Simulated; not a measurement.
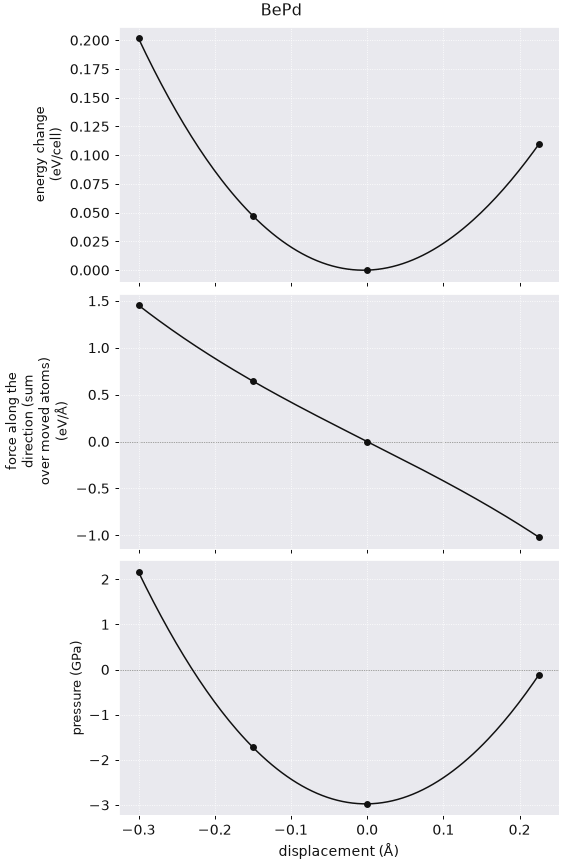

Plotted: energy change, force along the direction (sum over moved atoms) and pressure against displacement for BePd, space group Pm-3m (No. 221).

Structure:
```xyz
2
Lattice="2.8130 0.0000 0.0000 0.0000 2.8130 0.0000 0.0000 0.0000 2.8130" Properties=species:S:1:pos:R:3 pbc="T T T"
Be    0.0000    0.0000    0.0000
Pd    1.4065    1.4065    1.4065
```

Calculation: all atoms of one element of a crystal moved along a line, all else fixed, by plane-wave density functional theory with PAW datasets, free energies less that of the undisturbed cell, pressure positive in compression; scalar-relativistic. Level: PBEsol, no spin polarisation.

wave cutoff 420 eV; k mesh 16×16×16; occupations Gaussian; smearing width 0.15 eV; k shift (0, 0, 0) (mesh steps); start as given; moved element Pd; direction (0.7071, 0.7071, 0) (Cartesian unit vector).

### Is the given structure stable along this path?

Yes: the energy rises on both sides of the starting structure, which is therefore a minimum along this path.

### What does the force along the direction (sum over moved atoms) do across the range?

It falls from 1.45 eV/Å at displacement −0.300 Å to −1.02 eV/Å at 0.225 Å, and changes sign near 0.00 Å.

### What does the pressure do across the range?

It goes from 2.159 GPa at displacement −0.300 Å to −0.124 GPa at 0.225 Å, not monotonically, with a low of −2.974 GPa at 0.000 Å, and changes sign near −0.22 Å.

Caveats: reference crystal is not relaxed.

Time and hardware: 4 of the runs behind this (PBEsol single point; inputs of 2 atoms) took 2.8 to 8.2 s of wall time each, on one thread of Arm Neoverse V2 (where recorded). Some hosts were shared with other jobs. The program was a development build.
